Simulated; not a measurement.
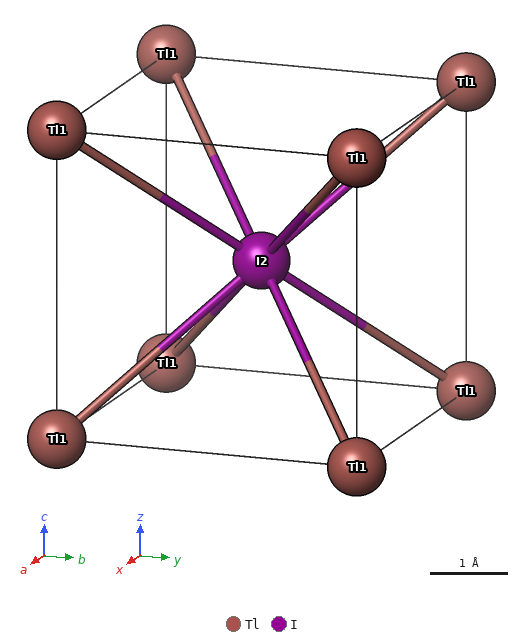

Solid TlI (Pm-3m): the cell is strained equally along x and y and separately along z, with the atoms kept at their fractional coordinates. x, y and z are the Cartesian axes of the input. The picture shows the reference cell. A ball-and-stick model of the cell of the calculation, seen slightly off an axis.

Level of theory: DFT r2SCAN, scalar-relativistic, plane waves, PAW. Set-up: plane-wave cutoff 500 eV; k-point mesh 6 × 6 × 6; occupations gaussian; smearing width 0.05 eV; no spin polarisation. Energies (free energies at the smearing named) are counted from the cell as listed in its source, which wasn't relaxed.

```
CELL_PARAMETERS angstrom
4.19800 0.00000 0.00000
0.00000 4.19800 0.00000
0.00000 0.00000 4.19800
ATOMIC_POSITIONS crystal
Tl 0.00000 0.00000 0.00000
I 0.50000 0.50000 0.50000
```

Question: What energies does the calculation give on a grid with rows −0.080, −0.040, 0.000, 0.040, 0.080 and columns −0.080, −0.040, 0.000, 0.040, 0.080 (strain along x and y; strain along z)?

Answer: Rows: strain along x and y; columns: strain along z; values in meV/atom.

|  | −0.080 | −0.040 | 0.000 | 0.040 | 0.080 |
| --- | --- | --- | --- | --- | --- |
| −0.080 | 255.2 | 179.4 | 129.4 | 100.8 | 90.3 |
| −0.040 | 117.1 | 65.6 | 36.4 | 25.0 | 28.3 |
| 0.000 | 50.0 | 15.1 | 0.0 | 0.3 | 13.1 |
| 0.040 | 35.3 | 10.9 | 4.9 | 12.7 | 31.3 |
| 0.080 | 58.6 | 40.5 | 39.8 | 51.7 | 73.3 |

In pairs of (strain along x and y; strain along z): the lowest computed point lies at (0.000, 0.000) (0.0 meV/atom), the highest at (−0.080, −0.080) (255.2 meV/atom). The valley is tilted: raising the in-plane strain is made harder by raising the strain along z. Over the ranges scanned the energy rises more along the first axis, the in-plane strain. The pressure runs from −2.4 GPa at (0.080, 0.080) to 11.6 GPa at (−0.080, −0.080).

Cost: 25 of the runs behind this (r2SCAN single point; inputs of 2 atoms) took 4.2 to 13 s of wall time each (median 8 s), on one thread of Arm Neoverse V1. Launch command: `dft run input.yaml --threads 1 --pin off --max-ram 2560MiB --backend cpu --events-out ev --progress --plain --runs-dir out`. The hosts were shared with other jobs. The program was a development build.
